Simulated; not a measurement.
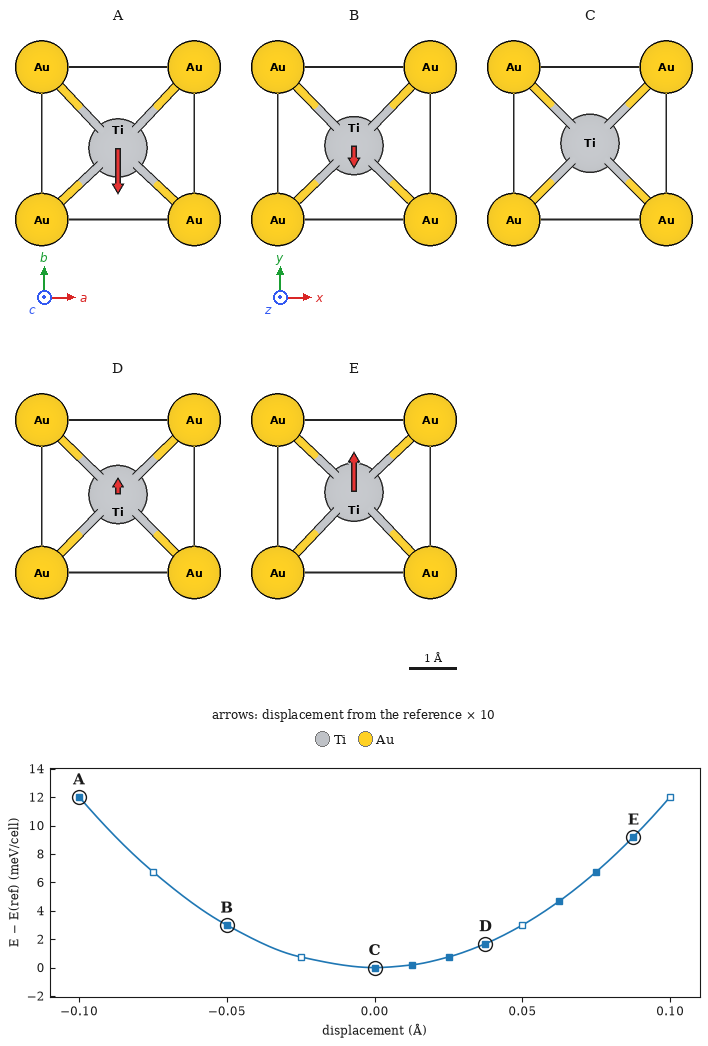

Energy scan for a crystal of TiAu (Pm-3m), in which the whole Ti sublattice is shifted rigidly, along Cartesian [0 1 0], all else fixed. The lettered frames are marked on the plot. Hollow markers are points alike by symmetry, not computed again. The picture is a ball-and-stick view of the cell of the calculation, seen along the c axis. Red arrows: displacements from the reference.

The calculation used DFT PBEsol, scalar-relativistic, plane waves, PAW. Set-up: plane-wave cutoff 420 eV; k-point mesh 14 × 14 × 14; occupations gaussian; smearing width 0.15 eV; no spin polarisation. Energies (free energies at the smearing named) are counted from the cell as listed in its source, which wasn't relaxed.

**Describe the profile.**

Of the computed points the lowest is at the displacement 0.00 Å, 0.0 meV/cell. A fit over the points gives a curvature at zero of about 2.4 eV/Å² per cell. The well is symmetric. At the highest point the shortest interatomic distance is 2.76 Å, against 2.82 Å in the reference. The distortion takes the space group from Pm-3m to P4mm.

The computed points:

| displacement (Å) | E − E(ref) (meV/cell) |
| --- | --- |
| −0.1000 | 12.0 |
| −0.0750 | 6.7 |
| −0.0500 | 3.0 |
| −0.0250 | 0.7 |
| 0.0000 | 0.0 |
| 0.0125 | 0.2 |
| 0.0250 | 0.7 |
| 0.0375 | 1.7 |
| 0.0500 | 3.0 |
| 0.0625 | 4.7 |
| 0.0750 | 6.7 |
| 0.0875 | 9.2 |
| 0.1000 | 12.0 |

Points that are alike by symmetry were computed once.

Run times: 9 of the runs behind this (PBEsol single point; inputs of 2 atoms) took 5.3 to 15 s of wall time each (median 15 s), on one thread of Arm Neoverse V1. Launch command: `dft run input.yaml --threads 1 --pin off --max-ram 2560MiB --backend cpu --events-out ev --progress --plain --runs-dir out`. The hosts were shared with other jobs. The program was a development build.
